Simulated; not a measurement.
System: TiAl₃, space group I4/mmm (No. 139).

Starting cell:
```cif
data_structure
_symmetry_space_group_name_H-M 'P 1'
_symmetry_Int_Tables_number 1
_cell_length_a 4.7071
_cell_length_b 4.7071
_cell_length_c 4.7071
_cell_angle_alpha 135.445
_cell_angle_beta 135.445
_cell_angle_gamma 64.840
_cell_volume 50.61
loop_
_atom_site_label
_atom_site_type_symbol
_atom_site_fract_x
_atom_site_fract_y
_atom_site_fract_z
_atom_site_occupancy
Ti1 Ti 0.00000 0.00000 0.00000 1
Al1 Al 0.50000 0.50000 0.00000 1
Al2 Al 0.75000 0.25000 0.50000 1
Al3 Al 0.25000 0.75000 0.50000 1
```

Calculation: harmonic phonon frequencies at the zone centre with atoms at rest in the given cell, without the long-range term of polar modes, the three translations left out, imaginary frequencies are negative; plane waves with PAW datasets, Γ-centred k mesh. Level: PBEsol, no spin polarisation.

wave cutoff 420 eV; k mesh 16×16×16; occupations Fermi–Dirac; smearing width 0.15 eV; pressure 35 GPa; phonon method linear response.

What does the calculation give for the zone-centre optical phonon frequencies (the three acoustic modes are left out)?

No frequency is imaginary, so the structure is stable to these displacements (zone-boundary modes weren't tested here). The highest mode lies at 464.6 cm⁻¹. The optical modes lie at 273.5, 311.4 (×2), 346.1, 459.1 (×2), 462.9, 464.6 (×2) cm⁻¹.

```json
{"frequency (cm⁻¹)": "273.5"}
{"frequency (cm⁻¹)": "311.4"}
{"frequency (cm⁻¹)": "311.4"}
{"frequency (cm⁻¹)": "346.1"}
{"frequency (cm⁻¹)": "459.1"}
{"frequency (cm⁻¹)": "459.1"}
{"frequency (cm⁻¹)": "462.9"}
{"frequency (cm⁻¹)": "464.6"}
{"frequency (cm⁻¹)": "464.6"}
```

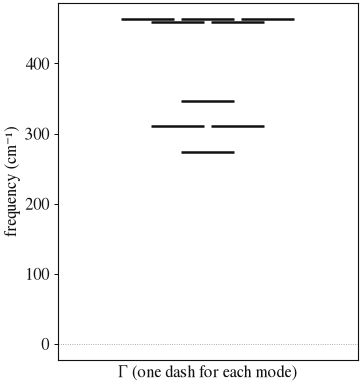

Note: metal sensitive to the k mesh.

Run time: the PBEsol phonon run behind this took 3.3 min on one thread of Intel Xeon Platinum 8488C (Sapphire Rapids), with a peak memory of 1.9 GiB. The command was `dft run input.yaml --threads 1 --pin off --max-ram 3072MiB --backend cpu --events-out ev --progress --plain --runs-dir out`. The host was shared with other jobs. The program was a development build.
